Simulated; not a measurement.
System: AlCu3.

```xyz
16
Lattice="5.8544 0.0000 0.0000 0.0000 5.8544 0.0000 0.0000 0.0000 5.8544" Properties=species:S:1:pos:R:3 pbc="T T T"
Al    0.0000    0.0000    0.0000
Al    2.9272    2.9272    0.0000
Al    2.9272    0.0000    2.9272
Al    0.0000    2.9272    2.9272
Cu    2.9272    0.0000    0.0000
Cu    0.0000    2.9272    0.0000
Cu    0.0000    0.0000    2.9272
Cu    2.9272    2.9272    2.9272
Cu    1.4636    1.4636    1.4636
Cu    4.3908    4.3908    1.4636
Cu    4.3908    1.4636    4.3908
Cu    1.4636    4.3908    4.3908
Cu    4.3908    1.4636    1.4636
Cu    1.4636    4.3908    1.4636
Cu    1.4636    1.4636    4.3908
Cu    4.3908    4.3908    4.3908
```

Space group Fm-3m; a structure from a database of computed crystals, not necessarily the ambient phase; computed without spin polarisation.

All numbers below come from an electronic-structure code, DFT PBE, scalar-relativistic, plane waves, PAW.

> What can the converged valence pseudo-density and electron localisation function tell about the bonding?

Al–Cu (2.54 Å): the density is about 0.27 e/Å³ at the midpoint; the ELF is about 0.40 at the midpoint.
Cu–Cu (2.54 Å): the density is about 0.28 e/Å³ at the midpoint; the ELF is about 0.25 at the midpoint: no localised pair shows between them.
Bader's partition of the density gives Al +1.45 and Cu −0.65 to −0.15 e.

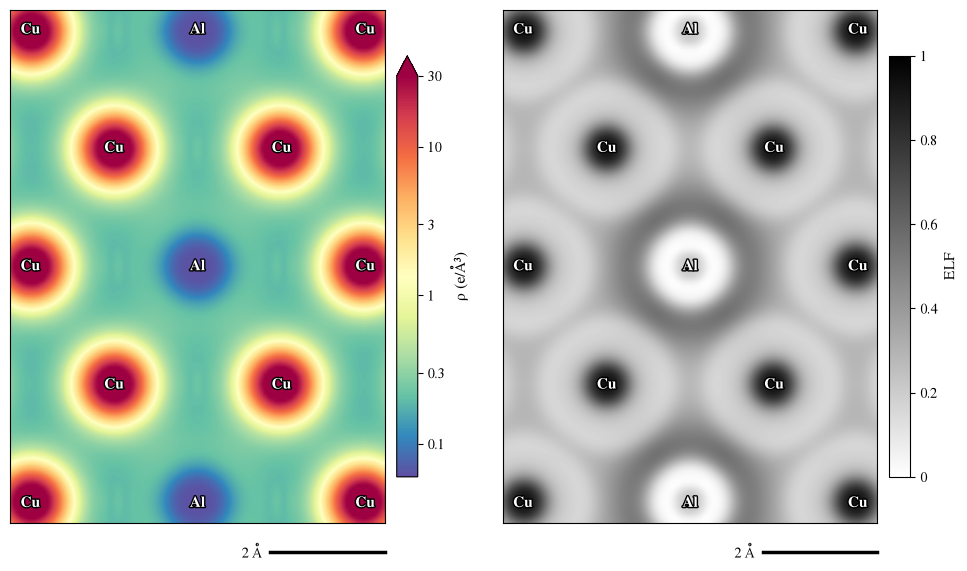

Computed valence pseudo-density and electron localisation function on the (011) plane of the conventional cell, in this order. 

Core electrons are frozen (PAW), and the valence fields are smoothed inside the atomic spheres.

Timing: a run of the PBE single point behind this (4 atoms in its input) needed 68 s of wall time on one thread of Intel Xeon Platinum 8259CL (Skylake/Cascade Lake), with a peak memory of 0.54 GiB. Command: `dft run input.yaml --threads 1 --pin off --max-ram 2560MiB --backend cpu --events-out ev --progress --plain --runs-dir out`. The host was shared with other jobs. The program was a development build.
